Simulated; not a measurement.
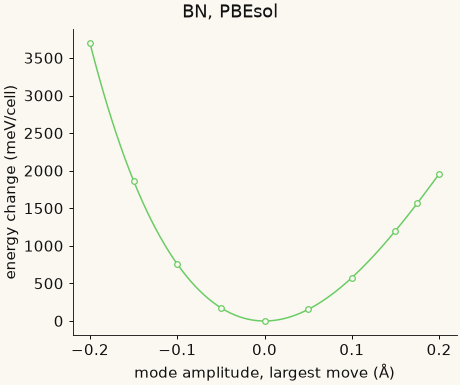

The picture above shows the energy change against mode amplitude for BN, space group R3m (No. 160).

Structure:
```
CELL_PARAMETERS angstrom
1.25112 0.72234 3.37293
-1.25112 0.72234 3.37293
0.00000 -1.44467 3.37293
ATOMIC_POSITIONS crystal
B 0.99967 0.99967 0.99967
N 0.33276 0.33276 0.33276
```

Displacement pattern for amplitude 1 (x, y, z for each atom, in the order of the cell):
| atom | x | y | z |
| --- | --- | --- | --- |
| B1 | 0.71 | 0.71 | 0.00 |
| N2 | −0.55 | −0.55 | 0.00 |

Method: a normal mode of the cell frozen into a crystal at growing amplitude, by plane-wave density functional theory with PAW datasets, free energies less that of the undisturbed cell; scalar-relativistic. Level: PBEsol, no spin polarisation.

| setting | value |
| --- | --- |
| wave cutoff | 420 eV |
| k mesh | 12×12×12 |
| occupations | Gaussian |
| smearing width | 0.05 eV |
| k shift | (0, 0, 0) (mesh steps) |
| start | as given |

Q: Is the starting structure at a minimum along this coordinate?

A: Yes: the energy rises on both sides of the starting structure, which is therefore a minimum along this path.

Q: What does the calculation give for the harmonic force constant k (E = k x²/2 near the start)?

A: 132 eV/Å².

Q: What does the calculation give for the phonon wavenumber?

A: 1370 cm⁻¹.

Note: reference crystal is not relaxed.

Timing: 10 of the runs behind this (PBEsol single point; inputs of 2 atoms) took 1 to 2.5 s of wall time each (median 2.4 s), on 2 threads of AMD EPYC 9R45 (Zen 5). Launch command: `dft run input.yaml --threads 2 --pin off --max-ram 5120MiB --backend cpu --events-out ev --progress --plain --runs-dir out`. The hosts were shared, and the program was a development build.
